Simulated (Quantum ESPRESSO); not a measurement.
Electronic-structure run of SiO$_{2}$ (part 1 of 2)

- system: SiO$_{2}$ (R32, 9 atoms in the cell)
- method: Kohn-Sham DFT of a periodic cell, LDA, GBRV 1.5 LDA, no spin polarisation (Quantum ESPRESSO 7.5)

The structure derives from a Materials Project entry.

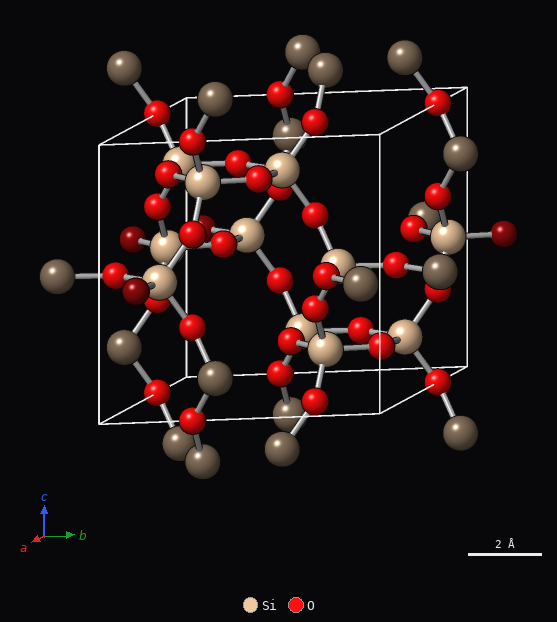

Figure 1. The structure as given in the input (ball-and-stick view of the cell 3 times as large as that of the calculation, set on its symmetry axes, seen slightly off an axis; neighbours outside the cell are drawn fainter). Near neighbours in the crystal (not all of them lie inside the picture): Si has 4 O at 1.61 to 1.62 Å; O has 2 Si at 1.61 to 1.62 Å.

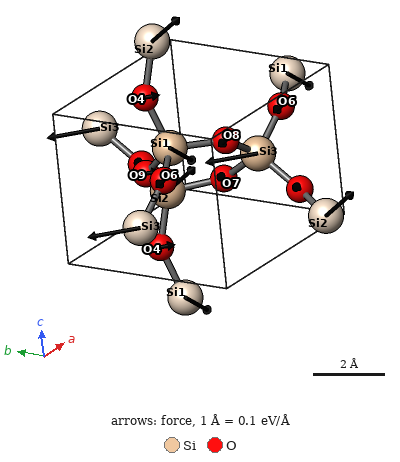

Figure 2. Forces on the atoms as black arrows (ball-and-stick view of the cell of the calculation, seen at an oblique angle; neighbours outside the cell are drawn fainter; atoms are numbered from 1 in the order of the input). The largest act on all 3 Si atoms (0.15 eV/Å). The geometry is not a stationary point of this energy.

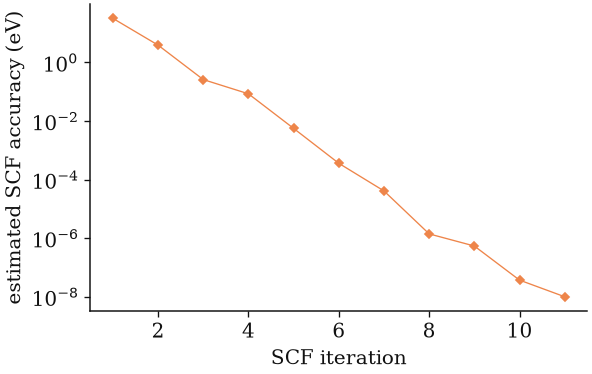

Figure 3. Convergence of the self-consistent field: estimated SCF accuracy against the iteration. The field takes 11 iterations in all.

The input and output of the run follow.

### Input file
```
&CONTROL
  calculation = 'scf'
  prefix = 'pwscf'
  outdir = './tmp'
  pseudo_dir = './pseudo'
  tprnfor = .true.
  tstress = .true.
  disk_io = 'low'
/
&SYSTEM
  ibrav = 0
  celldm(1) = 8
  nat = 9
  ntyp = 2
  ecutwfc = 45
  ecutrho = 360
  nbnd = 33
  occupations = 'smearing'
  smearing = 'fd'
  degauss = 0.00367493
/
&ELECTRONS
  conv_thr = 1.8d-09
  electron_maxstep = 120
  mixing_beta = 0.5
/
ATOMIC_SPECIES
Si    28.0850 si_lda_v1.uspp.F.UPF
O     15.9990 o_lda_v1.2.uspp.F.UPF
CELL_PARAMETERS alat
  0.9390928063389   0.5421854845382   0.6180686090334
 -0.9390928063389   0.5421854845382   0.6180686090334
  0.0000000000000  -1.0843709690763   0.6180686090334
ATOMIC_POSITIONS crystal
Si     0.2843290800    0.5000000000    0.7156709200
Si     0.5000000000    0.7156709200    0.2843290800
Si     0.7156709200    0.2843290800    0.5000000000
O      0.3335183350    0.6664816650    0.0000000000
O      0.6664816650    0.0000000000    0.3335183350
O      0.0000000000    0.3335183350    0.6664816650
O      0.6905117700    0.5000000000    0.3094882300
O      0.5000000000    0.3094882300    0.6905117700
O      0.3094882300    0.6905117700    0.5000000000
K_POINTS automatic
5 5 5 0 0 0
```

### File pp_density.in
```
&INPUTPP
  prefix = 'pwscf'
  outdir = './tmp'
  filplot = 'density.dat'
  plot_num = 0
/
&PLOT
  nfile = 1
  filepp(1) = 'density.dat'
  iflag = 3
  output_format = 6
  fileout = 'density.cube'
/
```

### File pp_potential.in
```
&INPUTPP
  prefix = 'pwscf'
  outdir = './tmp'
  filplot = 'potential.dat'
  plot_num = 11
/
&PLOT
  nfile = 1
  filepp(1) = 'potential.dat'
  iflag = 3
  output_format = 6
  fileout = 'potential.cube'
/
```

### File bands.in
```
&CONTROL
  calculation = 'bands'
  prefix = 'pwscf'
  outdir = './tmp'
  pseudo_dir = './pseudo'
  disk_io = 'low'
  verbosity = 'high'
/
&SYSTEM
  ibrav = 0
  celldm(1) = 8
  nat = 9
  ntyp = 2
  ecutwfc = 45
  ecutrho = 360
  nbnd = 33
  occupations = 'smearing'
  smearing = 'fd'
  degauss = 0.00367493
/
&ELECTRONS
  conv_thr = 1d-08
  electron_maxstep = 120
  mixing_beta = 0.5
  diago_full_acc = .true.
  startingwfc = 'random'
/
ATOMIC_SPECIES
Si    28.0850 si_lda_v1.uspp.F.UPF
O     15.9990 o_lda_v1.2.uspp.F.UPF
CELL_PARAMETERS alat
  0.9390928063389   0.5421854845382   0.6180686090334
 -0.9390928063389   0.5421854845382   0.6180686090334
  0.0000000000000  -1.0843709690763   0.6180686090334
ATOMIC_POSITIONS crystal
Si     0.2843290800    0.5000000000    0.7156709200
Si     0.5000000000    0.7156709200    0.2843290800
Si     0.7156709200    0.2843290800    0.5000000000
O      0.3335183350    0.6664816650    0.0000000000
O      0.6664816650    0.0000000000    0.3335183350
O      0.0000000000    0.3335183350    0.6664816650
O      0.6905117700    0.5000000000    0.3094882300
O      0.5000000000    0.3094882300    0.6905117700
O      0.3094882300    0.6905117700    0.5000000000
K_POINTS crystal
60
 0.0000000000  0.0000000000  0.0000000000 1
 0.0552031661 -0.0697968339  0.0552031661 1
 0.1104063321 -0.1395936679  0.1104063321 1
 0.1656094982 -0.2093905018  0.1656094982 1
 0.2208126642 -0.2791873358  0.2208126642 1
 0.2760158303 -0.3489841697  0.2760158303 1
 0.3312189963 -0.4187810037  0.3312189963 1
 0.3864221624 -0.4885778376  0.3864221624 1
 0.4416253284 -0.5583746716  0.4416253284 1
 0.5000000000 -0.5000000000  0.5000000000 1
 0.4883250657 -0.4116749343  0.4883250657 1
 0.4766501314 -0.3233498686  0.4766501314 1
 0.4649751970 -0.2350248030  0.4649751970 1
 0.4533002627 -0.1466997373  0.4533002627 1
 0.4416253284 -0.0583746716  0.4416253284 1
 0.4299503941  0.0299503941  0.4299503941 1
 0.4182754598  0.1182754598  0.4182754598 1
 0.4066005255  0.2066005255  0.4066005255 1
 0.3949255911  0.2949255911  0.3949255911 1
 0.3832506568  0.3832506568  0.3832506568 1
 0.3406672505  0.3406672505  0.3406672505 1
 0.2980838442  0.2980838442  0.2980838442 1
 0.2555004379  0.2555004379  0.2555004379 1
 0.2129170316  0.2129170316  0.2129170316 1
 0.1703336253  0.1703336253  0.1703336253 1
 0.1277502189  0.1277502189  0.1277502189 1
 0.0851668126  0.0851668126  0.0851668126 1
 0.0425834063  0.0425834063  0.0425834063 1
 0.0000000000  0.0000000000  0.0000000000 1
 0.0625000000 -0.0625000000  0.0000000000 1
 0.1250000000 -0.1250000000  0.0000000000 1
 0.1875000000 -0.1875000000  0.0000000000 1
 0.2500000000 -0.2500000000  0.0000000000 1
 0.3125000000 -0.3125000000  0.0000000000 1
 0.3750000000 -0.3750000000  0.0000000000 1
 0.4375000000 -0.4375000000  0.0000000000 1
 0.5000000000 -0.5000000000  0.0000000000 1
 0.5116749343 -0.4883250657 -0.0883250657 1
 0.5233498686 -0.4766501314 -0.1766501314 1
 0.5350248030 -0.4649751970 -0.2649751970 1
 0.5466997373 -0.4533002627 -0.3533002627 1
 0.5583746716 -0.4416253284 -0.4416253284 1
 0.6167493432 -0.3832506568 -0.3832506568 1
 0.6000708656 -0.3285005630 -0.3285005630 1
 0.5833923880 -0.2737504692 -0.2737504692 1
 0.5667139104 -0.2190003753 -0.2190003753 1
 0.5500354328 -0.1642502815 -0.1642502815 1
 0.5333569552 -0.1095001877 -0.1095001877 1
 0.5166784776 -0.0547500938 -0.0547500938 1
 0.5000000000  0.0000000000  0.0000000000 1
 0.5000000000 -0.0500000000  0.0500000000 1
 0.5000000000 -0.1000000000  0.1000000000 1
 0.5000000000 -0.1500000000  0.1500000000 1
 0.5000000000 -0.2000000000  0.2000000000 1
 0.5000000000 -0.2500000000  0.2500000000 1
 0.5000000000 -0.3000000000  0.3000000000 1
 0.5000000000 -0.3500000000  0.3500000000 1
 0.5000000000 -0.4000000000  0.4000000000 1
 0.5000000000 -0.4500000000  0.4500000000 1
 0.5000000000 -0.5000000000  0.5000000000 1
```

Launch command:
```bash
OMP_NUM_THREADS=1 mpirun -n 2 pw.x -nk 2 -in pw.in > pw.out
OMP_NUM_THREADS=1 mpirun -n 1 pp.x -in pp_density.in > pp_density.out
OMP_NUM_THREADS=1 mpirun -n 1 pp.x -in pp_potential.in > pp_potential.out
OMP_NUM_THREADS=1 mpirun -n 2 pw.x -nk 2 -in bands.in > bands.out
```

### Log
```
This program is part of the open-source Quantum ESPRESSO suite
     for quantum simulation of materials; please cite
         "P. Giannozzi et al., J. Phys.:Condens. Matter 21 395502 (2009);
         "P. Giannozzi et al., J. Phys.:Condens. Matter 29 465901 (2017);
         "P. Giannozzi et al., J. Chem. Phys. 152 154105 (2020);
          URL
     in publications or presentations arising from this work. More details at

     Message from routine setup:
     using ibrav=0 with symmetry is DISCOURAGED, use correct ibrav instead

     K-points division:     npool     =       2
     Subspace diagonalization in iterative solution of the eigenvalue problem:
     a serial algorithm will be used

     G-vector sticks info
     --------------------
     sticks:   dense  smooth     PW     G-vecs:    dense   smooth      PW
     Sum        2835    1417    411               111479    39387    6131

     Using Slab Decomposition

     bravais-lattice index     =            0
     lattice parameter (alat)  =       8.0000  a.u.
     unit-cell volume          =     966.7503 (a.u.)^3
     number of atoms/cell      =            9
     number of atomic types    =            2
     number of electrons       =        48.00
     number of Kohn-Sham states=           33
     kinetic-energy cutoff     =      45.0000  Ry
     charge density cutoff     =     360.0000  Ry
     scf convergence threshold =      1.8E-09
     mixing beta               =       0.5000
     number of iterations used =            8  plain     mixing
     Exchange-correlation= SLA  PZ   NOGX NOGC
                           (   1   1   0   0   0   0   0)

     celldm(1)=   8.000000  celldm(2)=   0.000000  celldm(3)=   0.000000
     celldm(4)=   0.000000  celldm(5)=   0.000000  celldm(6)=   0.000000

     crystal axes: (cart. coord. in units of alat)
               a(1) = (   0.939093   0.542185   0.618069 )
               a(2) = (  -0.939093   0.542185   0.618069 )
               a(3) = (   0.000000  -1.084371   0.618069 )

     reciprocal axes: (cart. coord. in units 2 pi/alat)
               b(1) = (  0.532429  0.307398  0.539314 )
               b(2) = ( -0.532429  0.307398  0.539314 )
               b(3) = (  0.000000 -0.614796  0.539314 )

     PseudoPot. # 1 for Si read from file:
     si_lda_v1.uspp.F.UPF
     Pseudo is Ultrasoft + core correction, Zval =  4.0
     Generated by new atomic code, or converted to UPF format
     Using radial grid of  899 points,  6 beta functions with:
                l(1) =   0
                l(2) =   0
                l(3) =   1
                l(4) =   1
                l(5) =   2
                l(6) =   2
     Q(r) pseudized with  8 coefficients,  rinner =    0.900   0.900   0.900
                                                       0.900   0.900

     PseudoPot. # 2 for O  read from file:
     o_lda_v1.2.uspp.F.UPF
     Pseudo is Ultrasoft + core correction, Zval =  6.0
     Generated by new atomic code, or converted to UPF format
     Using radial grid of  737 points,  5 beta functions with:
                l(1) =   0
                l(2) =   0
                l(3) =   1
                l(4) =   1
                l(5) =   2
     Q(r) pseudized with  8 coefficients,  rinner =    0.900   0.900   0.900
                                                       0.900   0.900

     atomic species   valence    mass     pseudopotential
     Si                4.00    28.08500     Si( 1.00)
     O                 6.00    15.99900     O ( 1.00)

      6 Sym. Ops. (no inversion) found

   Cartesian axes

     site n.     atom                  positions (alat units)
         1        Si     tau(   1) = (  -0.2025350  -0.3508009   0.9271029  )
         2        Si     tau(   2) = (  -0.2025350   0.3508009   0.9271029  )
         3        Si     tau(   3) = (   0.4050700   0.0000000   0.9271029  )
         4        O      tau(   4) = (  -0.3126835   0.5421855   0.6180686  )
         5        O      tau(   5) = (   0.6258881  -0.0003009   0.6180686  )
         6        O      tau(   6) = (  -0.3132047  -0.5418846   0.6180686  )
         7        O      tau(   7) = (   0.1789082   0.3098781   0.9271029  )
         8        O      tau(   8) = (   0.1789082  -0.3098781   0.9271029  )
         9        O      tau(   9) = (  -0.3578165   0.0000000   0.9271029  )

     number of k points=    19  Fermi-Dirac smearing, width (Ry)=  0.0037
                       cart. coord. in units 2pi/alat
        k(    1) = (   0.0000000   0.0000000   0.0000000), wk =   0.0160000
        k(    2) = (   0.0000000  -0.1229592   0.1078629), wk =   0.0960000
        k(    3) = (   0.0000000  -0.2459183   0.2157258), wk =   0.0960000
        k(    4) = (  -0.1064857  -0.0614796   0.2157258), wk =   0.0960000
        k(    5) = (  -0.1064857  -0.1844387   0.3235887), wk =   0.1920000
        k(    6) = (  -0.1064857   0.3073979  -0.1078629), wk =   0.1920000
        k(    7) = (  -0.1064857   0.1844387  -0.0000000), wk =   0.0960000
        k(    8) = (  -0.2129715  -0.1229592   0.4314516), wk =   0.0960000
        k(    9) = (  -0.2129715   0.3688775  -0.0000000), wk =   0.0960000
        k(   10) = (  -0.0000000  -0.0000000   0.3235887), wk =   0.0320000
        k(   11) = (  -0.0000000  -0.1229592   0.4314516), wk =   0.0960000
        k(   12) = (  -0.0000000   0.3688775  -0.0000000), wk =   0.0960000
        k(   13) = (  -0.0000000   0.2459183   0.1078629), wk =   0.0960000
        k(   14) = (  -0.1064857  -0.0614796   0.5393145), wk =   0.0960000
        k(   15) = (  -0.1064857   0.4303570   0.1078629), wk =   0.1920000
        k(   16) = (  -0.1064857   0.3073979   0.2157258), wk =   0.1920000
        k(   17) = (   0.3194572   0.1844387  -0.3235887), wk =   0.0960000
        k(   18) = (  -0.0000000  -0.0000000   0.6471773), wk =   0.0320000
        k(   19) = (  -0.0000000   0.4918366   0.2157258), wk =   0.0960000

     Dense  grid:   111479 G-vectors     FFT dimensions: (  64,  64,  64)

     Smooth grid:    39387 G-vectors     FFT dimensions: (  45,  45,  45)

     Check: negative core charge=   -0.000001

     Initial potential from superposition of free atoms

     starting charge      47.9982, renormalised to      48.0000
     Starting wfcs are   36 randomized atomic wfcs

     Self-consistent Calculation

     iteration #  1     ecut=    45.00 Ry     beta= 0.50
     Davidson diagonalization with overlap
     ethr =  1.00E-02,  avg # of iterations =  3.6

     total energy              =    -222.88952289 Ry
     estimated scf accuracy    <       2.37495308 Ry

     iteration #  2     ecut=    45.00 Ry     beta= 0.50
     Davidson diagonalization with overlap
     ethr =  4.95E-03,  avg # of iterations =  2.0

     total energy              =    -223.57113565 Ry
     estimated scf accuracy    <       0.28701398 Ry

     iteration #  3     ecut=    45.00 Ry     beta= 0.50
     Davidson diagonalization with overlap
     ethr =  5.98E-04,  avg # of iterations =  4.9

     total energy              =    -223.60125742 Ry
     estimated scf accuracy    <       0.01899122 Ry

     iteration #  4     ecut=    45.00 Ry     beta= 0.50
     Davidson diagonalization with overlap
     ethr =  3.96E-05,  avg # of iterations =  9.2

     total energy              =    -223.60432795 Ry
     estimated scf accuracy    <       0.00623809 Ry

     iteration #  5     ecut=    45.00 Ry     beta= 0.50
     Davidson diagonalization with overlap
     ethr =  1.30E-05,  avg # of iterations =  2.9
```

The LDA band structure behind this (9 atoms in its input) needed 3.4 min of wall time on 2 MPI ranks of Arm Neoverse V1. The host was shared with other jobs, which can slow a run.
